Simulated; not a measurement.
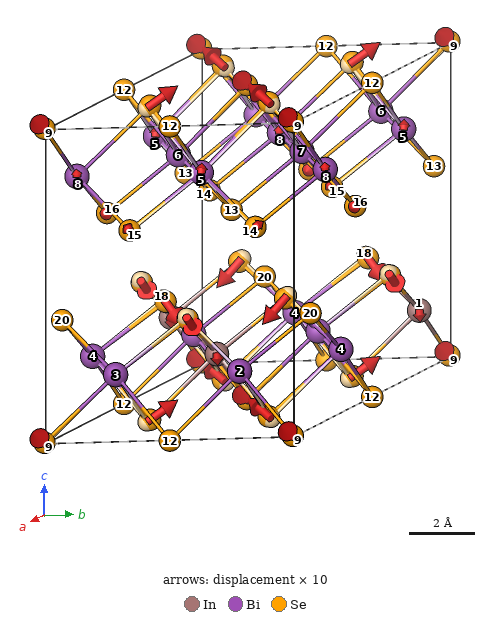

This is a relaxation of a defect cell of composition InBi7Se12. The starting structure is drawn faded, the final one solid; red arrows show the displacements, magnified 10 times.

The picture is a ball-and-stick view of the conventional cell (2 times the calculation's cell), seen from a free direction. Lengths and directions refer to the drawn axes.

The calculation used an electronic-structure code, DFT, PBE, plane-wave PAW, default files, scalar-relativistic.

The input:
```yaml
crystal:
  lattice:
    - [2.0715, 1.1959810826, 9.5453333333]
    - [-4.143, 2.3919621652, 19.0906666666]
    - [0.0, -4.7839243306, 19.0906666666]
  atoms:
    - { symbol: In, position: [0.4008, 0.2004, 0.2004] }
    - { symbol: Bi, position: [0.4008, 0.2004, 0.7004] }
    - { symbol: Bi, position: [0.4008, 0.7004, 0.2004] }
    - { symbol: Bi, position: [0.4008, 0.7004, 0.7004] }
    - { symbol: Bi, position: [0.5992, 0.2996, 0.2996] }
    - { symbol: Bi, position: [0.5992, 0.2996, 0.7996] }
    - { symbol: Bi, position: [0.5992, 0.7996, 0.2996] }
    - { symbol: Bi, position: [0.5992, 0.7996, 0.7996] }
    - { symbol: Se, position: [0.0, 0.0, 0.0] }
    - { symbol: Se, position: [0.0, 0.0, 0.5] }
    - { symbol: Se, position: [0.0, 0.5, 0.0] }
    - { symbol: Se, position: [0.0, 0.5, 0.5] }
    - { symbol: Se, position: [0.2117, 0.10585, 0.10585] }
    - { symbol: Se, position: [0.2117, 0.10585, 0.60585] }
    - { symbol: Se, position: [0.2117, 0.60585, 0.10585] }
    - { symbol: Se, position: [0.2117, 0.60585, 0.60585] }
    - { symbol: Se, position: [0.7883, 0.39415, 0.39415] }
    - { symbol: Se, position: [0.7883, 0.39415, 0.89415] }
    - { symbol: Se, position: [0.7883, 0.89415, 0.39415] }
    - { symbol: Se, position: [0.7883, 0.89415, 0.89415] }
kpoints:
  mp_grid: { grid: [5, 3, 3] }
scf:
  occupations: { method: fermi_dirac, width: 0.01 }
hamiltonian:
  xc: pbe
  pseudopotentials: { kind: paw }
output:
  forces: true
  stress: true
  populations: true
  efg:
    quadrupole_moments_barn: { In: 0.772, Bi: -0.516 }
    contact_densities: true
  write_density: true
  write_potential: true
  elf: true
  volumetric_format: npy
relax:
  f_tol: 0.03
  max_steps: 40
```

Launched with:
```bash
dft run input.yaml --threads 4 --pin off --max-ram 8192MiB --backend cpu --events-out ev --progress --plain --runs-dir out
```

Question: Which element moves most?

Answer: Selenium: up to 0.12 Å, against 0.04 Å for indium.

Question: What did the optimiser do to the structure, and how much energy did it gain?

Answer: After 5 accepted moves (6 points after the start) the energy has fallen by 0.179 eV per cell of the calculation. The largest force component goes from 0.38 to 0.0085 eV/Å. 1 step only repeated the SCF at the same geometry. The largest moves, 0.12 Å, are those of Se10, Se11, Se18 and Se19. Se18 goes roughly along [0 1 −1]. By element the largest moves are Se 0.12 Å, In 0.04 Å, Bi 0.04 Å. The cell doesn't change. Near-neighbour distances that change, for instance: In1–Se10 3.075 → 2.928 Å, In1–Se9 3.075 → 2.936 Å, Bi8–Se10 3.075 → 3.178 Å, In1–Se18 2.851 → 2.754 Å. Bond angles that change, for instance: Se17–Bi3–Se19 93.2° → 98.0°, Se9–Bi3–Se19 90.9° → 86.3°, Se9–Bi3–Se11 84.7° → 89.1°. The run took 120 s on 4 threads of AMD EPYC 9R45 96-Core Processor (Zen 5), with other jobs on the host, peak memory 3.4 GiB.

Limits of the set-up: the periodic images lie only 8.3 Å apart, so the values are limited by the cell's size.
